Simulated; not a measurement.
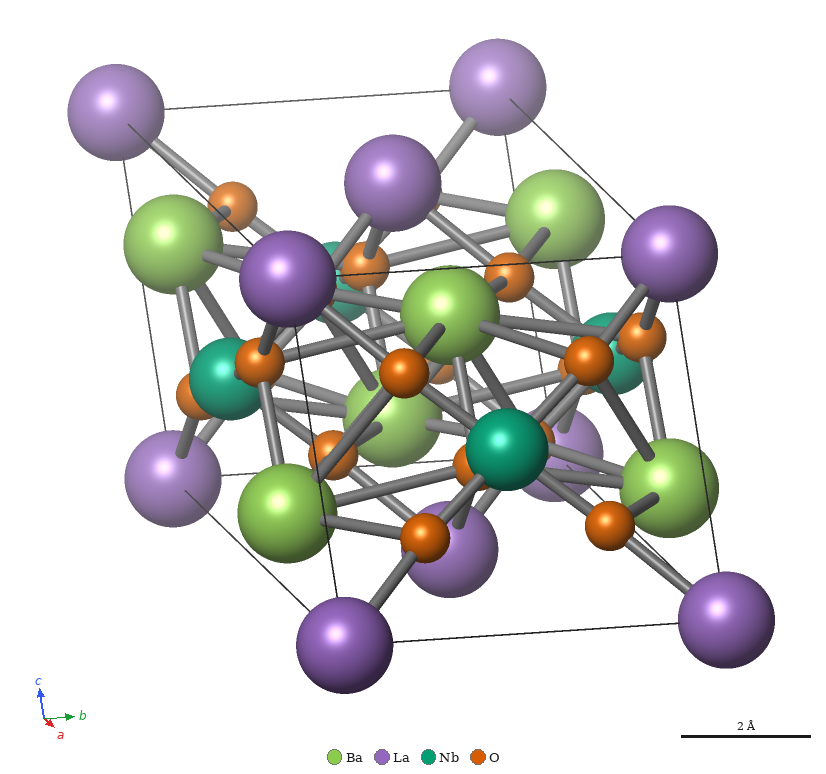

The image is a ball-and-stick drawing of a crystal, viewed slightly off an axis. Lines trace the edges of the conventional unit cell.

Edges and angles: a = 10.60 Å, b = 6.16 Å, c = 6.13 Å, α = 90.00°, β = 125.06°, γ = 90.00°.

Treated as bonds: Ba–O up to 3.65 Å, La–O up to 2.97 Å, Nb–O up to 2.52 Å (cut-off distances).

The composition is Ba₂LaNbO₆.

What kind of lattice is this?

Answer. Base-centred monoclinic.

State the space group and its number.

Answer. C2/m (No. 12), with Ba on 4i, La on 2a, Nb on 2d, O on 4i and O on 8j.

What kind of network do the bonds form?

Answer. The bonds build a three-dimensional framework.

Where the cell comes from: a measured structure from the Crystallography Open Database, scaled to 104.9 % of the listed volume. No relaxation was applied. The program was used for an electronic-structure calculation on it.

At this level of theory the cell isn't at rest (force components up to 1.7 eV/Å), so its distances can differ from those at equilibrium, the more so the softer the solid.

The run behind this (10 atoms in its input) took 93 s (wall time) on one thread (processor not recorded). The program was a development build.
